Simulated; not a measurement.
Read the following structure.

```yaml
crystal:
  lattice:
    - [3.73869, 0.00000, 0.00000]
    - [0.00000, 3.73869, 0.00000]
    - [0.00000, 0.00000, 9.45915]
  atoms:
    - { symbol: Ti, position: [0.00000, 0.00000, 0.00000] }
    - { symbol: Ti, position: [0.00000, 0.50000, 0.25000] }
    - { symbol: O, position: [0.00000, 0.50000, 0.45793] }
    - { symbol: O, position: [0.00000, 0.00000, 0.20793] }
    - { symbol: O, position: [0.00000, 0.50000, 0.04207] }
    - { symbol: O, position: [0.50000, 0.50000, 0.29207] }
    - { symbol: Ti, position: [0.50000, 0.50000, 0.50000] }
    - { symbol: Ti, position: [0.50000, 0.00000, 0.75000] }
    - { symbol: O, position: [0.50000, 0.00000, 0.95793] }
    - { symbol: O, position: [0.50000, 0.50000, 0.70793] }
    - { symbol: O, position: [0.50000, 0.00000, 0.54207] }
    - { symbol: O, position: [0.00000, 0.00000, 0.79207] }
```

Question: Describe what this structure looks like.

Answer: The formula is TiO₂. It belongs to space group I4_1/amd (No. 141) and has a body-centred tetragonal lattice. It belongs to the family called anatase. Counting shared atoms by their share gives 4 Ti, 8 O, or 12 atoms. Around each Ti lie six O at 1.91 to 1.97 Å. O is coordinated by three Ti at 1.91 to 1.97 Å. Some metal-metal contacts may not be counted. The bonds build a three-dimensional framework.

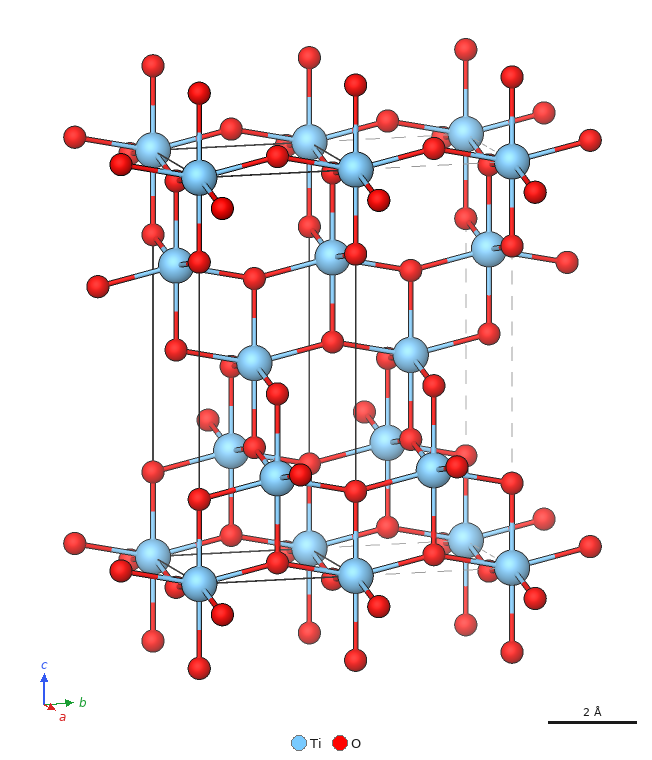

Crystal structure, ball-and-stick style, seen slightly off an axis. Solid lines give the conventional unit cell, repeated here 1×2×1 times. A few atoms beyond the faces are included.

The initial geometry was a structure based on an entry of the Materials Project. This is the structure after a relaxation with the program, DFT LDA, scalar-relativistic, plane waves, PAW.

The LDA cell relaxation behind this (6 atoms in its input) took 10 s (wall time) on 8 threads of Intel Xeon Platinum 8259CL (Skylake/Cascade Lake), with a peak memory of 0.61 GiB. Command: `dft run input.yaml --threads 8 --pin off --max-ram 20480MiB --backend cpu --events-out ev --progress --plain --runs-dir out`. The host was shared, so the time is rough. The program was a development build.
